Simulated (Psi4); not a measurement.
# BHLYP/def2-SVPD run of CHF3 (trifluoromethane)

What is the vertical electron affinity of CHF3 (trifluoromethane) at BHLYP/def2-SVPD? 

The results are computed with Psi4 1.11.

1 further run of the same task is left out (set aside as unsound or not needed).

**What was measured.**

From NIST CCCBDB, for the gas: dipole moment 1.65 D.

The runs below are set against these values where they give the same quantity.

### 1 Starting point

CHF3: 5 atoms, total charge 0, spin state singlet. SMILES: `FC(F)F`. Geometry: relaxed at PBE0-D4/def2-TZVP.

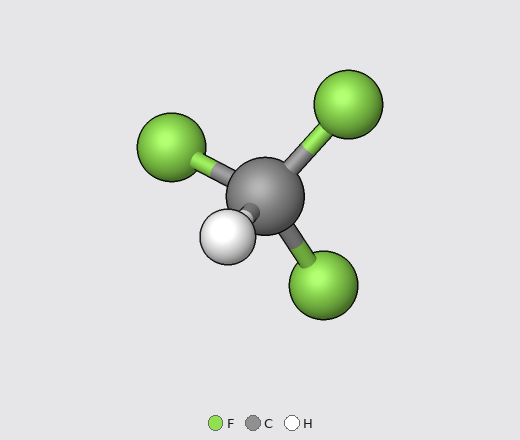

The structure, seen from a chosen angle (fluorine green, carbon grey, hydrogen white).

### 2 The energy at BHLYP/def2-SVPD

The input, chf3.py:

```python
import psi4

psi4.set_memory(2200000000)
psi4.set_num_threads(1)
psi4.set_output_file('psi4.out', False)

mol = psi4.geometry("""
0 1
F     -0.668650    -0.329700     1.079190
C      0.019500     0.056360     0.006820
F      1.047350    -0.773770    -0.157470
F     -0.772570    -0.035090    -1.059420
H      0.374370     1.082210     0.130870
symmetry c1
no_reorient
no_com
""")

psi4.set_options({
    'basis': 'def2-SVPD',
    'puream': True,
    'e_convergence': 1e-09,
    'd_convergence': 1e-08,
    'scf_type': 'pk',
    'dft_radial_points': 99,
    'dft_spherical_points': 590,
})

result, w = psi4.energy('BHHLYP', molecule=mol, return_wfn=True)
psi4.oeprop(w, 'MULLIKEN_CHARGES', 'QUADRUPOLE', 'LOWDIN_CHARGES')
print('E =', round(result, 9))
```

Run with:

```
python chf3.py
```

psi4.out (excerpt; [...] marks lines left out):

```text
[...]
  Running in c1 symmetry.
[...]
  Nuclear repulsion =  133.952934315841162
[...]
  Multiplicity = 1
[...]
  Nalpha       = 17
  Nbeta        = 17
[...]
    Number of basis functions: 97
[...]
   @RKS iter   1:  -337.80017779833389   -2.09151e-01   4.76008e-03 ADIIS/DIIS
[...]
   @RKS iter  10:  -337.86808888584591    3.41061e-13   5.89812e-09 DIIS
[...]
    Orbital Energies [Eh]
    ---------------------
    Doubly Occupied:
       1A    -25.366760     2A    -25.366758     3A    -25.366755
       4A    -10.872320     5A     -1.484101     6A     -1.388581
       7A     -1.388578     8A     -0.835673     9A     -0.723625
      10A     -0.708088    11A     -0.708087    12A     -0.587361
      13A     -0.587360    14A     -0.548853    15A     -0.548852
      16A     -0.527275    17A     -0.494467
[...]
  @RKS Final Energy:  -337.86808888584591
   => Energetics <=
    Nuclear Repulsion Energy =            133.9529343158411621
    One-Electron Energy =                -734.8276678548299969
    Two-Electron Energy =                 282.2015265124368852
    DFT Exchange-Correlation Energy =     -19.1948818592939752
    Empirical Dispersion Energy =           0.0000000000000000
    VV10 Nonlocal Energy =                  0.0000000000000000
    Total Energy =                       -337.8680888858459070
[...]
 Multipole Moments:
 ------------------------------------------------------------------------------------
     Multipole            Electronic (a.u.)      Nuclear  (a.u.)        Total (a.u.)
 ------------------------------------------------------------------------------------
 L = 1.  Multiply by 2.5417464519 to convert [e a0] to [Debye]
 Dipole X            :          5.9926851           -5.7702031            0.2224820
 Dipole Y            :         17.3230940          -16.6799889            0.6431051
 Dipole Z            :          2.0951012           -2.0173015            0.0777997
 Magnitude           :                                                    0.6849344
 L = 2.  Multiply by 1.3450342976 to convert [e a0^2] to [Debye ang]
 Quadrupole XX       :        -85.8586477           69.3162526          -16.5423952
 Quadrupole XY       :         17.2819261          -16.6192377            0.6626884
[...]
  Mulliken Charges: (a.u.)
   Center  Symbol    Alpha    Beta     Spin     Total
       1     F     4.71597  4.71597  0.00000 -0.43193
       2     C     2.20533  2.20533  0.00000  1.58934
       3     F     4.71597  4.71597  0.00000 -0.43193
       4     F     4.71597  4.71597  0.00000 -0.43194
       5     H     0.64676  0.64676  0.00000 -0.29353
   Total alpha = 17.00000, Total beta = 17.00000, Total charge =  0.00000
  Lowdin Charges: (a.u.)
   Center  Symbol    Alpha    Beta     Spin     Total
       1     F     4.55267  4.55267  0.00000 -0.10535
[...]
```

The script printed:

```text
E = -337.868088886
```

It took 13 s on 1 thread of Intel Xeon Platinum 8259CL at 2.50GHz (Skylake/Cascade Lake), shared host; peak memory 1.1 GiB.

### 3 The doublet anion: energy and forces at UBHLYP/def2-SVPD

The input, chf3.dat:

```
memory 2.2 GB

molecule molecule1 {
  -1 2
  F     -1.26356537    -0.62304270     2.03937354
  C      0.03684966     0.10650496     0.01288793
  F      1.97920466    -1.46221338    -0.29757517
  F     -1.45994571    -0.06631049    -2.00201365
  H      0.70745677     2.04508051     0.24730846
  units bohr
  symmetry c1
  no_reorient
  no_com
}

set basis def2-SVPD
set reference uks
set puream true
set e_convergence 1e-09
set d_convergence 1e-08
set scf_type pk
set dft_radial_points 99
set dft_spherical_points 590
set maxiter 100

e_tot, wfn = gradient("bhhlyp", return_wfn=True)
oeprop(wfn, "QUADRUPOLE", "LOWDIN_CHARGES", "DIPOLE")
```

Run with:

```
psi4 chf3.dat chf3.out -n 1
```

chf3.out (excerpt; [...] marks lines left out):

```text
[...]
  Running in c1 symmetry.
[...]
  Nuclear repulsion =  133.952934405460695
[...]
  Multiplicity = 2
[...]
  Nalpha       = 18
  Nbeta        = 17
[...]
    Number of basis functions: 97
[...]
   @UKS iter   1:  -337.72058146023556   -1.29555e-01   4.60183e-03 ADIIS/DIIS
[...]
   @UKS iter  12:  -337.79261849812497   -2.41016e-11   8.20719e-09 DIIS
[...]
   @S^2 Observed:                7.503050806E-01
[...]
  @UKS Final Energy:  -337.79261849812497
   => Energetics <=
    Nuclear Repulsion Energy =            133.9529344054606952
    One-Electron Energy =                -741.0383428175161953
    Two-Electron Energy =                 288.5583269657096253
    DFT Exchange-Correlation Energy =     -19.2655370517791340
    Empirical Dispersion Energy =           0.0000000000000000
    VV10 Nonlocal Energy =                  0.0000000000000000
    Total Energy =                       -337.7926184981249662
[...]
  -Total Gradient:
     Atom            X                  Y                   Z
    ------   -----------------  -----------------  -----------------
       1       -0.000809256452     0.000296892442     0.001897154195
       2       -0.001676521291    -0.004853734882    -0.000580173712
       3        0.002042300195    -0.000441178366    -0.000154792465
       4       -0.000992750390     0.000796386601    -0.001653712019
       5        0.001446496908     0.004187543738     0.000503848683
[...]
 Multipole Moments:
 ------------------------------------------------------------------------------------
     Multipole            Electronic (a.u.)      Nuclear  (a.u.)        Total (a.u.)
 ------------------------------------------------------------------------------------
 L = 1.  Multiply by 2.5417464519 to convert [e a0] to [Debye]
 Dipole X            :          5.5548996           -5.7702031           -0.2153035
 Dipole Y            :         16.0576278          -16.6799889           -0.6223611
 Dipole Z            :          1.9420230           -2.0173015           -0.0752785
 Magnitude           :                                                    0.6628391
 L = 2.  Multiply by 1.3450342976 to convert [e a0^2] to [Debye ang]
 Quadrupole XX       :        -96.3894897           69.3162525          -27.0732372
 Quadrupole XY       :         16.7763005          -16.6192377            0.1570628
[...]
```

Wall time 31 s (1 thread of Intel Xeon Platinum 8259CL at 2.50GHz (Skylake/Cascade Lake), shared host); peak memory 1.1 GiB.

### 4 Results

Level: BHLYP/def2-SVPD.

| quantity | value |
| --- | --- |
| singlet CHF3: total energy | -337.86809 Eh |
| singlet CHF3: dipole moment | 1.74 D |
| singlet CHF3: HOMO energy | -13.46 eV |
| singlet CHF3: LUMO energy | 1.15 eV |
| singlet CHF3: HOMO–LUMO gap | 14.60 eV |
| doublet anion: total energy | -337.79262 Eh |
| doublet anion: HOMO energy (highest over α and β) | 2.99 eV |
| doublet anion: LUMO energy (lowest over α and β) | 5.18 eV |
| doublet anion: ⟨S²⟩ | 0.750 |
| doublet anion: largest force on an atom | 0.266 eV/Å |
| vertical electron affinity (to the doublet anion) | -2.054 eV |

What this shows: The anion lies 2.05 eV (47 kcal/mol) above the neutral: the electron isn't bound at this level, and such a value depends on the basis. Mulliken charges (singlet CHF3) run from -0.43 on F4 to +1.59 on C2; in a basis this large or diffuse they mean little. At BHLYP/def2-SVPD: The measured dipole moment is 1.65 D (NIST CCCBDB); the computed value is 0.09 D (6 %) too high. The HOMO (doublet anion) lies at positive energy, 2.99 eV; only total energies tell whether the electron is bound.
